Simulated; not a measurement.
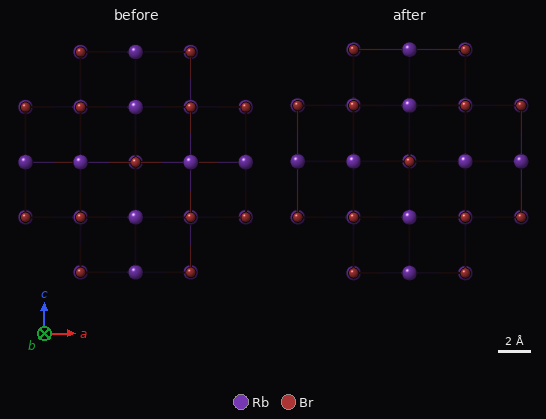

The structure of a crystal of RbBr (set up in Fm-3m) before (left) and after (right) a relaxation, at one scale.

The picture is a ball-and-stick view of the conventional cell (4 times the calculation's cell), seen along the b axis. Lengths and directions refer to the drawn axes.

Computed with DFT PBE, scalar-relativistic, plane waves, PAW.

The input:
```yaml
crystal:
  lattice:
    - [0.0, 3.4559503595, 3.4559503595]
    - [3.4559503595, 0.0, 3.4559503595]
    - [3.4559503595, 3.4559503595, 0.0]
  atoms:
    - { symbol: Rb, position: [0.0, 0.0, 0.0] }
    - { symbol: Br, position: [0.5, 0.5, 0.5] }
basis:
  ecutwfc: 420
kpoints:
  mp_grid: { grid: [6, 6, 6] }
hamiltonian:
  xc: pbe
scf:
  occupations: { method: gaussian, width: 0.02 }
output:
  forces: true
  stress: true
  eigenvalues: true
  write_density: true
  write_potential: true
  elf: true
  volumetric_format: npy
relax:
  adjacent_minimum: "off"
  f_tol: 0.005
  max_steps: 80
  cell: { stress_tol: 0.05 }
```

Command:
```bash
dft run input.yaml --threads 4 --pin off --max-ram 8192MiB --backend cpu --events-out ev --progress --plain --runs-dir out
```

Describe what moved and what it gained.

Answer. The energy falls by 7.0 meV per cell of the calculation in 2 accepted moves (3 points after the start). All forces vanish by symmetry, so only the cell relaxes. The pressure goes from 0.61 to 0.03 GPa. The SCF was repeated once at an unchanged geometry on a basis and grid sized afresh for the cell, which shifted the energy by 0.1 meV per cell of the calculation at most. The atoms keep their places relative to the cell (all moves are under 0.005 Å). The drawn cell changes as follows: a = b = c 6.912 → 7.013 Å (+1.5 %); the volume changes by +4.4 %. Near-neighbour distances that change, for instance: Rb1–Br2 3.456 → 3.506 Å. The space group stays Fm-3m (No. 225). The run took 1.8 s on 4 threads of Arm Neoverse V1 (shared host), peak memory 0.34 GiB.
